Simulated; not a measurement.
# Energy of Ru along a strain of the cell

System: Ru (2 atoms in the cell).
Method: DFT LDA, scalar-relativistic, plane waves, PAW, no spin polarisation.

The 5 runs differ only in the geometry, by a strain of the cell at fixed fractional positions. Against run 3, the strain is εzz = η. The structure derives from an entry of the Crystallography Open Database.

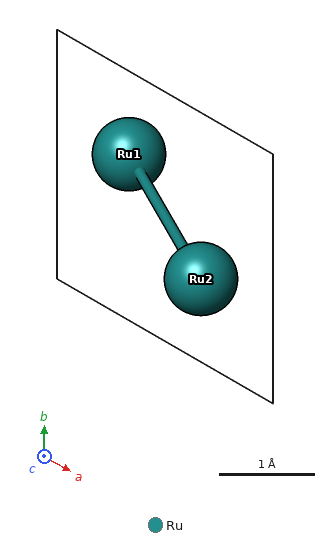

Figure 1. The structure of run 3 (ball-and-stick view of the cell of the calculation, along the c axis; atoms are numbered from 1 in the order of the input).

### Input of run 3
```yaml
crystal:
  lattice:
    - [2.6246253542, 0.0, 0.0]
    - [-1.3123126771, 2.2729922322, 0.0]
    - [0.0, 0.0, 4.2819]
  atoms:
    - { symbol: Ru, position: [0.3333333333, 0.6666666667, 0.25] }
    - { symbol: Ru, position: [0.6666666667, 0.3333333333, 0.75] }
basis:
  ecutwfc: 420
kpoints:
  mp_grid: { grid: [21, 21, 12] }
hamiltonian:
  xc: lda
scf:
  occupations: { method: gaussian, width: 0.15 }
output:
  forces: true
  stress: true
  eigenvalues: true
```

Lattice vectors (Å) and fractional positions of run 3:
```
   2.624625    0.000000    0.000000
  -1.312313    2.272992    0.000000
   0.000000    0.000000    4.281900
Ru  0.333333  0.666667  0.250000
Ru  0.666667  0.333333  0.750000
```

Run 2 differs from it as follows:
```diff
-    - [0.0, 0.0, 4.2819]
+    - [0.0, 0.0, 4.2176715]
```

### Results, with one run withheld

| run | strain parameter η (%) | free energy per atom, from the lowest run given (meV) | pressure (GPa) |
| --- | --- | --- | --- |
| 1 | −3.0000 | 23.30 | 22.90 |
| 2 | −1.5000 | ? | ? |
| 3 | 0.0000 | 0.00 | 9.42 |
| 4 | 1.5000 | 9.23 | 3.80 |
| 5 | 3.0000 | 30.32 | −1.17 |

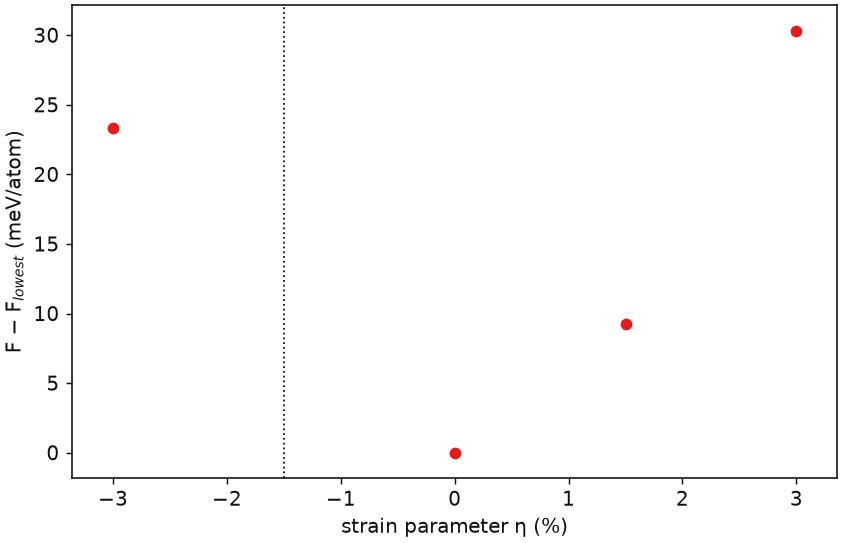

Figure 2. Free energy per atom of the runs given; the dotted line marks run 2.

Fit the runs given and predict run 2.

A quadratic polynomial in the coordinate, fitted to the 4 runs given, misses them by at most 0.45 meV per atom. With x = η − 0.3750, it reads F = 1.2044 + 3.4182 x + 2.9477 x² (meV per atom). At run 2 it gives 5.16 meV per atom, and the run itself gives 4.13. The fit has its minimum at η = −0.2048 %.

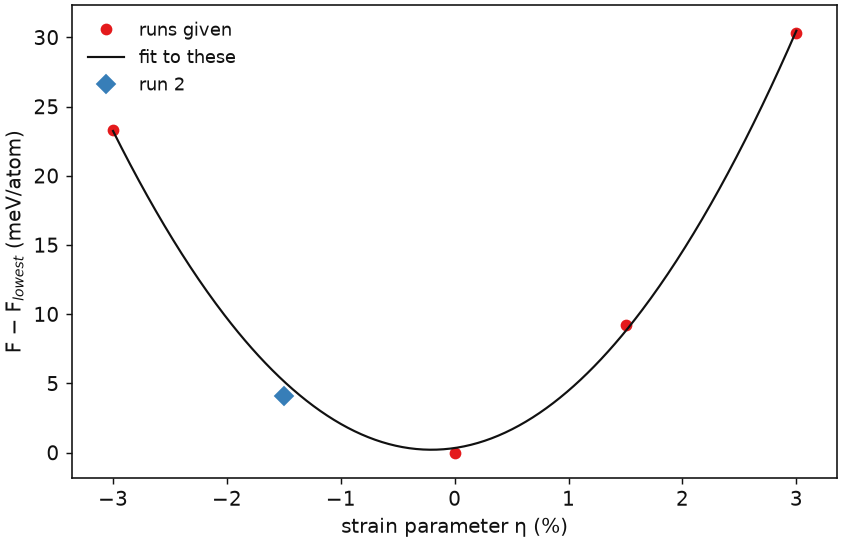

Figure 3. The fit and the withheld run.

### Output, shortened to warnings, some set-up lines, iterations and results (run 2)
```
Basis set: ecut = 420 eV, 513 PW (Γ)
Symmetry: 24 space group operations
k-points: 336 of 5292
Initial density: superposition of atomic densities (neutral atoms: chi_scale 0, normalization atom), corrected by the library's trained network
[...]
SCF iter   1: F=—  HF=-11516.544140 eV  |F-HF|=—  |Δ(HF+E_count)|=         —  Δρ=1.05e-2  dr2=1.23e-2  ethr=1.77e-3  ⟨swp⟩=5.0  Hψ=26217  notcnv=0
SCF iter   2: F=—  HF=-11516.542500 eV  |F-HF|=—  |Δ(HF+E_count)|=   1.64e-3  Δρ=5.57e-3  dr2=3.09e-3  ethr=3.83e-5  ⟨swp⟩=2.8  Hψ=12602  notcnv=0
SCF iter   3: F=—  HF=-11516.542117 eV  |F-HF|=—  |Δ(HF+E_count)|=   3.83e-4  Δρ=3.73e-4  dr2=1.23e-5  ethr=9.66e-6  ⟨swp⟩=2.0  Hψ=9262  notcnv=0
SCF iter   4: F=—  HF=-11516.542126 eV  |F-HF|=—  |Δ(HF+E_count)|=   8.51e-6  Δρ=8.03e-5  dr2=1.01e-6  ethr=3.84e-8  ⟨swp⟩=2.0  Hψ=12087  notcnv=0
SCF iter   5: F=-11516.542126 eV  HF=-11516.542126 eV  |F-HF|=8.33e-9  |Δ(HF+E_count)|=   4.93e-8  Δρ=1.10e-5  dr2=1.23e-8  ethr=3.17e-9  ⟨swp⟩=2.0  Hψ=11648  notcnv=0
SCF iter   6: F=-11516.542126 eV  HF=-11516.542126 eV  |F-HF|=6.44e-10  |Δ(HF+E_count)|=   5.18e-9  Δρ=3.50e-6  dr2=1.19e-9  ethr=3.85e-11  ⟨swp⟩=2.6  Hψ=24340  notcnv=0
SCF 1 converged in 6 iterations: F = -11516.542126 eV  dr2 = 1.19e-9
SCF converged after 6 iterations
Free energy (F): -11516.542126 eV
Harris-Foulkes:  -11516.542126 eV  (|F-HF|=6.44e-10)
Internal energy: -11516.524803 eV  (E = F + TS)
E sigma→0 (E₀):  -11516.533464 eV
Entropy (-TS):   -0.017323 eV (-8.661 meV/atom)
Fermi energy:    25.503114 eV
--- Per-component energies (eV) ---
  E_band       = -49.137690
  E_kinetic    = 1035.469302
  E_local      = -2365.660052  (includes V_loc(G=0)·N_el)
  E_nonlocal   = 697.274815
  E_hartree    = 757.498679
  E_xc         = -381.761629
  E_vxc        = -481.332988  (∫ρ·V_xc dr)
  E_paw        = -6683.011333  (= ΣΔE_a)
  E_vpaw       = -449.886533  (= ΣTr[D̂ρ^β])
  E_aug_tail   = -0.000486  (compensation charges beyond the density's cutoff)
  E_ewald      = -4577.477468
  E_core_change = 1.143370  (= ΣΔE_core)
  E_smearing   = -0.017323  (= −TS)
  E_closure    = 0.000000  (closes the sum)
  Σ components = -11516.542126   (vs F -11516.542126, Δ=0.00e0)
--- Forces (eV/Å), atoms counted from 1 ---
  atom   1  Ru     0.00000000     0.00000000     0.00000000
  atom   2  Ru     0.00000000     0.00000000     0.00000000
  max |Σ_I F_I| component: 3.24e-17 eV/Å
--- Stress (GPa, compression-positive) ---
       18.901929      -0.000000       0.000000
        0.000000      18.901929      -0.000000
        0.000000       0.000000       9.498201
  P = ⅓ Tr σ = 15.7674 GPa (157.674 kbar)
```

Timing: 5 timed runs behind this (LDA single point; inputs of 2 atoms) took 13 s of wall time each, on one thread (processor not recorded). The program was a development build.
